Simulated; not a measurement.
**Run report: Zr₁₆O₃₂F (charge −1), single-point calculation (part 3 of 3)**

The same run, continued: Zr₁₆O₃₂F (defect cell, 49 atoms in the cell, total charge −1); DFT PBE, scalar-relativistic, plane waves, PAW, spin-polarised; cutoff 420 eV, 2×2×2 k-mesh, Gaussian smearing of 0.05 eV, collinear spins. The structure derives from an entry of the Crystallography Open Database.

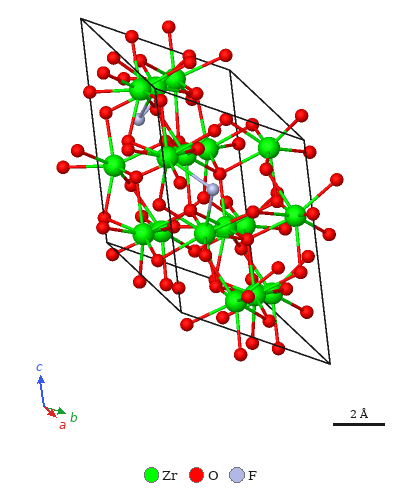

*The structure (ball-and-stick view of the cell of the calculation, seen slightly off an axis; bonded neighbours outside the cell are drawn too). An atom can appear more than once, as a periodic image.*

The program's output, continued:
```
--- Löwdin populations: 49 sites ---
  site symbol       q [e]    m [muB]
     0     Zr     10.5584     0.0000
     1     Zr     10.5793     0.0000
     2     Zr     10.5753     0.0000
     3     Zr     10.5932     0.0000
     4     Zr     10.5898     0.0000
     5     Zr     10.5787     0.0000
     6     Zr     10.5758     0.0000
     7     Zr     10.5906     0.0000
     8     Zr     10.5785     0.0000
     9     Zr     10.5899     0.0000
    10     Zr     10.6001     0.0000
    11     Zr     10.5527     0.0000
    12     Zr     10.5781     0.0000
    13     Zr     10.5950     0.0000
    14     Zr     10.5897     0.0000
    15     Zr     10.5792     0.0000
    16      O      6.6829    -0.0000
    17      O      6.6665    -0.0000
    18      O      6.6750    -0.0000
    19      O      6.6634    -0.0000
    20      O      6.6739    -0.0000
    21      O      6.6840    -0.0000
    22      O      6.6781    -0.0000
    23      O      6.6573    -0.0000
    24      O      6.6746    -0.0000
    25      O      6.6815    -0.0000
    26      O      6.6769    -0.0000
    27      O      6.6924    -0.0000
    28      O      6.6759    -0.0000
    29      O      6.6642    -0.0000
    30      O      6.6817    -0.0000
    31      O      6.6816    -0.0000
    32      O      6.6814    -0.0000
    33      O      6.6760    -0.0000
    34      O      6.6820    -0.0000
    35      O      6.6829    -0.0000
    36      O      6.6815    -0.0000
    37      O      6.6725    -0.0000
    38      O      6.6753    -0.0000
    39      O      6.6746    -0.0000
    40      O      6.6771    -0.0000
    41      O      6.6514    -0.0000
    42      O      6.6773    -0.0000
    43      O      6.6796    -0.0000
    44      O      6.6790     0.0000
    45      O      6.6705    -0.0000
    46      O      6.6691    -0.0000
    47      O      6.6707    -0.0000
    48      F      7.4287    -0.0000
  spilling = 0.004224 (of n_electrons = 392.000000)
--- Bader charges: 49 sites ---
  site symbol  charge [e]  shift [e]    m [muB]
     0     Zr      2.5941     0.0002     0.0000
     1     Zr      2.5877     0.0001     0.0000
     2     Zr      2.5906     0.0001     0.0000
     3     Zr      2.5786     0.0002     0.0000
     4     Zr      2.5773     0.0002     0.0000
     5     Zr      2.5852     0.0001     0.0000
     6     Zr      2.5934     0.0003     0.0000
     7     Zr      2.5788     0.0002     0.0000
     8     Zr      2.5860     0.0001     0.0000
     9     Zr      2.5774     0.0003     0.0000
    10     Zr      2.5741     0.0003     0.0000
    11     Zr      2.5969     0.0001     0.0000
    12     Zr      2.5878     0.0001     0.0000
    13     Zr      2.5768     0.0002     0.0000
    14     Zr      2.5830     0.0002     0.0000
    15     Zr      2.5929     0.0001     0.0000
    16      O     -1.2981     0.0003     0.0000
    17      O     -1.2938     0.0004     0.0000
    18      O     -1.2996     0.0004     0.0000
    19      O     -1.2893     0.0004     0.0000
    20      O     -1.2982     0.0003     0.0000
    21      O     -1.3050     0.0003     0.0000
    22      O     -1.2957     0.0003     0.0000
    23      O     -1.2691     0.0003     0.0000
    24      O     -1.3005     0.0004     0.0000
    25      O     -1.3008     0.0003     0.0000
    26      O     -1.2980     0.0003     0.0000
    27      O     -1.2309     0.0001     0.0000
    28      O     -1.2812     0.0002     0.0000
    29      O     -1.2878     0.0004     0.0000
    30      O     -1.2950     0.0003     0.0000
    31      O     -1.3017     0.0003     0.0000
    32      O     -1.3166     0.0002     0.0000
    33      O     -1.3137     0.0002     0.0000
    34      O     -1.3089     0.0003     0.0000
    35      O     -1.3129     0.0002     0.0000
    36      O     -1.3160     0.0002     0.0000
    37      O     -1.3050     0.0002     0.0000
    38      O     -1.2996     0.0002     0.0000
    39      O     -1.3166     0.0001     0.0000
    40      O     -1.3165     0.0002     0.0000
    41      O     -1.2822     0.0001     0.0000
    42      O     -1.3138     0.0002     0.0000
    43      O     -1.3134     0.0002     0.0000
    44      O     -1.3152     0.0002     0.0000
    45      O     -1.3060     0.0001     0.0000
    46      O     -1.3000     0.0001     0.0000
    47      O     -1.3158     0.0001     0.0000
    48      F     -0.7636     0.0003     0.0000
  estimated error of the sums over rays = 4.9e-4 e
```

Key numbers:

```json
{"quantity": "outcome", "value": "converged"}
{"quantity": "electrons treated", "value": "392"}
{"quantity": "free energy", "value": "−85976.0135 eV"}
{"quantity": "Fermi energy", "value": "13.938 eV"}
{"quantity": "gap on the k-point mesh", "value": "2.65 eV"}
{"quantity": "net moment of the cell", "value": "0.00 μB"}
{"quantity": "integrated absolute moment", "value": "0.00 μB"}
{"quantity": "largest force (length of the vector)", "value": "2.554 eV/Å"}
{"quantity": "hardware", "value": "4 threads of Arm Neoverse N1, 98 GiB of memory available, shared host"}
{"quantity": "wall time", "value": "5.5 min (CPU time 22 min)"}
{"quantity": "peak memory", "value": "3.6 GiB"}
```

Remarks:

The program warns: starting moments were lost or changed. The cell is charged and computed with a neutralising background, so its energy and pressure depend on the cell and aren't those of a real crystal.
